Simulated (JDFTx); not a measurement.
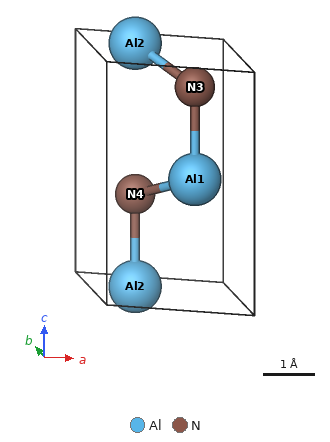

The structure as given in the input (ball-and-stick view of the cell of the calculation, seen slightly off an axis; atoms are numbered from 1 in the order of the input).

**Run report: AlN, band-structure run**

- system: AlN (4 atoms in the cell)
- method: Kohn-Sham DFT of a periodic cell, r2SCAN, SG15-PBE-1.2, no spin polarisation (JDFTx 1.7.0 (patched build))

The structure derives from an entry of the Crystallography Open Database.

Input
```
lattice Hexagonal 5.8827174260 9.4127258268
coords-type Lattice
ion Al     0.6666666667     0.3333333333     0.5000000000 1
ion Al     0.3333333333     0.6666666667     0.0000000000 1
ion N      0.6666666667     0.3333333333     0.8800000000 1
ion N      0.3333333333     0.6666666667     0.3800000000 1

ion-species pseudo/Al.upf
ion-species pseudo/N.upf
elec-cutoff 40 320
elec-ex-corr mgga-x-r2scan mgga-c-r2scan
elec-smearing Fermi 0.0018374661
elec-n-bands 23
electronic-minimize nIterations 30 energyDiffThreshold 1e-06
davidson-band-ratio 1.3
forces-output-coords Cartesian
include path.kpoints
symmetries none
fix-electron-density run.$VAR

dump-name bands.$VAR
dump End Ecomponents EigStats BandEigs Kpoints Forces
```

File path.kpoints
```
kpoint +0.0000000000 +0.0000000000 +0.0000000000 0.020000000000
kpoint +0.0833333333 +0.0000000000 +0.0000000000 0.020000000000
kpoint +0.1666666667 +0.0000000000 +0.0000000000 0.020000000000
kpoint +0.2500000000 +0.0000000000 +0.0000000000 0.020000000000
kpoint +0.3333333333 +0.0000000000 +0.0000000000 0.020000000000
kpoint +0.4166666667 +0.0000000000 +0.0000000000 0.020000000000
kpoint +0.5000000000 +0.0000000000 +0.0000000000 0.020000000000
kpoint +0.4444444444 +0.1111111111 +0.0000000000 0.020000000000
kpoint +0.3888888889 +0.2222222222 +0.0000000000 0.020000000000
kpoint +0.3333333333 +0.3333333333 +0.0000000000 0.020000000000
kpoint +0.2916666667 +0.2916666667 +0.0000000000 0.020000000000
kpoint +0.2500000000 +0.2500000000 +0.0000000000 0.020000000000
kpoint +0.2083333333 +0.2083333333 +0.0000000000 0.020000000000
kpoint +0.1666666667 +0.1666666667 +0.0000000000 0.020000000000
kpoint +0.1250000000 +0.1250000000 +0.0000000000 0.020000000000
kpoint +0.0833333333 +0.0833333333 +0.0000000000 0.020000000000
kpoint +0.0416666667 +0.0416666667 +0.0000000000 0.020000000000
kpoint +0.0000000000 +0.0000000000 +0.0000000000 0.020000000000
kpoint +0.0000000000 +0.0000000000 +0.1666666667 0.020000000000
kpoint +0.0000000000 +0.0000000000 +0.3333333333 0.020000000000
kpoint +0.0000000000 +0.0000000000 +0.5000000000 0.020000000000
kpoint +0.0714285714 +0.0000000000 +0.5000000000 0.020000000000
kpoint +0.1428571429 +0.0000000000 +0.5000000000 0.020000000000
kpoint +0.2142857143 +0.0000000000 +0.5000000000 0.020000000000
kpoint +0.2857142857 +0.0000000000 +0.5000000000 0.020000000000
kpoint +0.3571428571 +0.0000000000 +0.5000000000 0.020000000000
kpoint +0.4285714286 +0.0000000000 +0.5000000000 0.020000000000
kpoint +0.5000000000 +0.0000000000 +0.5000000000 0.020000000000
kpoint +0.4583333333 +0.0833333333 +0.5000000000 0.020000000000
kpoint +0.4166666667 +0.1666666667 +0.5000000000 0.020000000000
kpoint +0.3750000000 +0.2500000000 +0.5000000000 0.020000000000
kpoint +0.3333333333 +0.3333333333 +0.5000000000 0.020000000000
kpoint +0.2962962963 +0.2962962963 +0.5000000000 0.020000000000
kpoint +0.2592592593 +0.2592592593 +0.5000000000 0.020000000000
kpoint +0.2222222222 +0.2222222222 +0.5000000000 0.020000000000
kpoint +0.1851851852 +0.1851851852 +0.5000000000 0.020000000000
kpoint +0.1481481481 +0.1481481481 +0.5000000000 0.020000000000
kpoint +0.1111111111 +0.1111111111 +0.5000000000 0.020000000000
kpoint +0.0740740741 +0.0740740741 +0.5000000000 0.020000000000
kpoint +0.0370370370 +0.0370370370 +0.5000000000 0.020000000000
kpoint +0.0000000000 +0.0000000000 +0.5000000000 0.020000000000
kpoint +0.5000000000 +0.0000000000 +0.5000000000 0.020000000000
kpoint +0.5000000000 +0.0000000000 +0.3750000000 0.020000000000
kpoint +0.5000000000 +0.0000000000 +0.2500000000 0.020000000000
kpoint +0.5000000000 +0.0000000000 +0.1250000000 0.020000000000
kpoint +0.5000000000 +0.0000000000 +0.0000000000 0.020000000000
kpoint +0.3333333333 +0.3333333333 +0.0000000000 0.020000000000
kpoint +0.3333333333 +0.3333333333 +0.1666666667 0.020000000000
kpoint +0.3333333333 +0.3333333333 +0.3333333333 0.020000000000
kpoint +0.3333333333 +0.3333333333 +0.5000000000 0.020000000000
```

Machine: 1 thread of Arm Neoverse V1, 24 GiB of memory available, shared host.

Command:
```bash
jdftx -c 1 -i bands.in -o bands.out
```

Output
```
*************** JDFTx 1.7.0 (patched build) ***************

Input parsed successfully to the following command list (including defaults):
[... the input with its defaults ...]

---------- Initializing the Grid ----------
R =
[      5.88272     -2.94136            0  ]
[            0      5.09458            0  ]
[            0            0      9.41273  ]
unit cell volume = 282.099
G =
[    1.06808   0.616654         -0  ]
[          0    1.23331          0  ]
[          0         -0    0.66752  ]
Minimum fftbox size, Smin = [  48  48  76  ]
Chosen fftbox size, S = [  48  48  80  ]

---------- Initializing tighter grid for wavefunction operations ----------
R =
[      5.88272     -2.94136            0  ]
[            0      5.09458            0  ]
[            0            0      9.41273  ]
unit cell volume = 282.099
G =
[    1.06808   0.616654         -0  ]
[          0    1.23331          0  ]
[          0         -0    0.66752  ]
Minimum fftbox size, Smin = [  36  36  56  ]
Chosen fftbox size, S = [  36  36  56  ]

---------- Exchange Correlation functional ----------
Initialized LibXC exchange functional 'Re-regularized SCAN exchange by Furness et al'
Initialized LibXC correlation functional 'Re-regularized SCAN correlation by Furness et al'

---------- Setting up pseudopotentials ----------
Width of ionic core gaussian charges (only for fluid interactions / plotting) set to 0

Reading pseudopotential file 'pseudo/Al.upf':
  'Al' pseudopotential, 'PBE' functional
  Generated using ONCVPSP code by D. R. Hamann
  11 valence electrons, 0 orbitals, 4 projectors, 602 radial grid points, with lMax = 1
  Core radius for overlap checks: 2.11 bohrs.

Reading pseudopotential file 'pseudo/N.upf':
  'N' pseudopotential, 'PBE' functional
  Generated using ONCVPSP code by D. R. Hamann
  5 valence electrons, 0 orbitals, 4 projectors, 602 radial grid points, with lMax = 1
  Core radius for overlap checks: 1.35 bohrs.

Initialized 2 species with 4 total atoms.

Folded 50 k-points by 1x1x1 to 50 k-points.

---------- Setting up k-points, bands, fillings ----------
No reducable k-points.
Computing the number of bands and number of electrons
Calculating initial fillings.
nElectrons:  32.000000   nBands: 23   nStates: 50

----- Setting up reduced wavefunction bases (one per k-point) -----
average nbasis = 3411.140 , ideal nbasis = 3408.678

---------- Setting up ewald sum ----------
Optimum gaussian width for ewald sums = 2.076670 bohr.
Real space sum over 1089 unit cells with max indices [  5  5  4  ]
Reciprocal space sum over 2873 terms with max indices [  6  6  8  ]

---------- Allocating electronic variables ----------
Reading n from file 'run.n' ... done
Reading tau from file 'run.tau' ... done
Initializing wave functions:  (No orbitals for LCAO)  bandwidth-limited random numbers

----------- Band structure minimization -------------
Minimization will be done independently for each quantum number.

---- Minimization of quantum number:     0  [ +0.0000000 +0.0000000 +0.0000000 ]  0.040000000 ----
BandDavidson: Iter:   0  Eband: +0.466025721742829
BandDavidson: Iter:   1  Eband: -0.145760944427125  dEband: -6.117867e-01
BandDavidson: Iter:   2  Eband: -0.414675685452609  dEband: -2.689147e-01
BandDavidson: Iter:   3  Eband: -0.477326010415587  dEband: -6.265032e-02
[... 741 lines of inner loops ...]
BandDavidson: Iter:  10  Eband: -0.510070369977975  dEband: -1.017641e-06
BandDavidson: Iter:  11  Eband: -0.510070623134983  dEband: -2.531570e-07
BandDavidson: Converged (dEband<1.000000e-06)
	FillingsUpdate:  mu: +0.466706693  nElectrons: 32.000000

Dumping 'bands.eigStats' ...
	eMin: -3.487692 at state 0 ( [ +0.000000 +0.000000 +0.000000 ] spin 0 )
	HOMO: +0.341264 at state 0 ( [ +0.000000 +0.000000 +0.000000 ] spin 0 )
	mu  : +0.466707
	LUMO: +0.514088 at state 17 ( [ +0.000000 +0.000000 +0.000000 ] spin 0 )
	eMax: +0.885708 at state 31 ( [ +0.333333 +0.333333 +0.500000 ] spin 0 )
	HOMO-LUMO gap: +0.172823
	Optical gap  : +0.172823 at state 0 ( [ +0.000000 +0.000000 +0.000000 ] spin 0 )
Done!
```

Results in brief

| quantity | value |
| --- | --- |
| outcome | converged |
| space group (tolerance 0.01 Å) | P6₃mc (186) |
| electrons treated | 32 |
| gap on the band path | 4.70 eV |
| wall time | 2.6 min |
| peak memory | 0.12 GiB |

Remarks

Points of doubt noted for this run: coarse mesh; metagga forces on grid. The k-point mesh may be coarse for a cell of this size, so the results may not be converged.
